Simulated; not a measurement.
Input file:

```
crystal:
  lattice:
    - [3.8681707509, 0.0, 0.0]
    - [0.0, 5.0672768617, 0.0]
    - [0.0, 0.0, 24.6704268772]
  atoms:
    - { symbol: Sn, position: [0.0, 0.2287361955, 0.3040077108] }
    - { symbol: O, position: [0.5, 0.0, 0.3040077108] }
    - { symbol: Sn, position: [0.5, 0.7712638045, 0.3824046265] }
    - { symbol: O, position: [0.0, 0.0, 0.3824046265] }
    - { symbol: Sn, position: [0.0, 0.2287361955, 0.4608015422] }
    - { symbol: O, position: [0.5, 0.0, 0.4608015422] }
    - { symbol: Sn, position: [0.5, 0.7712638045, 0.5391984578] }
    - { symbol: O, position: [0.0, 0.0, 0.5391984578] }
    - { symbol: Sn, position: [0.0, 0.2287361955, 0.6175953735] }
    - { symbol: O, position: [0.5, 0.0, 0.6175953735] }
    - { symbol: Sn, position: [0.5, 0.7712638045, 0.6959922892] }
    - { symbol: O, position: [0.0, 0.0, 0.6959922892] }
basis:
  ecutwfc: 420
kpoints:
  mp_grid: { grid: [9, 7, 1] }
hamiltonian:
  xc: pbe
scf:
  occupations: { method: gaussian, width: 0.05 }
output:
  forces: true
  stress: true
  eigenvalues: true
  write_density: true
  write_potential: true
  elf: true
  volumetric_format: npy
efield:
  axis: 3
  dipole_correction: true
  ramp_width: 0.04
```

Command:

```sh
dft run input.yaml --threads 1 --pin off --max-ram 2560MiB --backend cpu --events-out ev --progress --plain --runs-dir out
```

Not relaxed (largest force 1.1 eV/Å).

Method: DFT PBE, scalar-relativistic, plane waves, PAW.

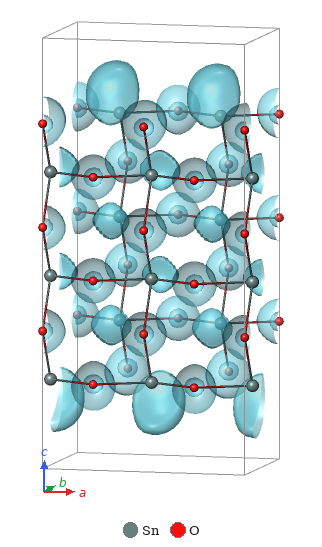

SnO (slab). Isosurface of the ELF at 0.7 (cyan), seen slightly off an axis. Core shells and regions of very low density are left out. Sticks mark near contacts.

In a PAW calculation such maps are meaningful between the atoms, not at the nuclei.

Q: Where are the electrons localised?

A: At this value the surface marks out six lobes on Sn, pointing away from the bonds (lone pairs) and six regions wrapped around O (the valence shell of each), counted in one cell of 12 atoms. Counts are for one cell; the picture repeats the cell along the surface.

Values along some short contacts:
Sn–O (2.25 Å): the ELF peaks at about 0.85 in the valence shell of O, 0.6 Å from its nucleus, and is about 0.25 at the midpoint (no localised pair shows between them).

Q: Metal or insulator at this level of theory?

A: It is gapped, with a Kohn–Sham gap of 0.83 eV on the k-point mesh (the band edges may lie off the mesh, which would make the gap smaller).

Cost: the PBE single point behind this (12 atoms in its input) took 3.2 min on one thread of Arm Neoverse N1, with a peak memory of 0.83 GiB. The host was shared with other jobs. The program was a development build.
